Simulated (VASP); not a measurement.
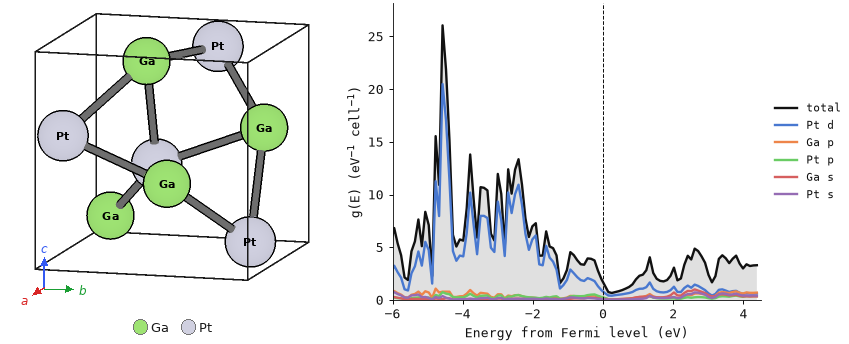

What does this figure show?

Density of states of PtGa, space group P2_13 (No. 198), 8 atoms in the cell (cubic a = 4.904 Å), beside the structure. Level of theory: PBEsol, VASP PAW PBE potentials, release 64 (Ga_d, Pt), no spin polarisation, no spin-orbit coupling, 8×8×8 k mesh in the self-consistent step, 700 eV cutoff, Gaussian smearing of 0.1 eV; code VASP. Energies are counted from the Fermi level. The partial curves are projected inside the PAW spheres; the rest of the total lies in parts that aren't drawn and between the spheres.

It is a metal. The density of states is about 1.7 per eV and cell at the Fermi level (mean within 0.1 eV) and changes fast nearby: within 0.3 eV it runs from 0.67 to 3.8 per eV and cell. The tallest peak in the window is at −4.6 eV; by projected weight it is Pt d (87 %).

The density of states was taken on a 12×12×12 mesh with the tetrahedron method. The PAW data sets were made with another functional. Spin-orbit coupling is left out, which matters for Pt. The cell was derived from a database entry in an earlier step, so it needn't be the measured one.

Run time: the VASP run behind this (8 atoms in its input) needed 18 min on 4 MPI ranks of Intel Xeon Platinum 8375C (Ice Lake). The command was `mpirun -np 4 vasp_std > vasp.out`. The host was shared with other jobs, which can slow a run.
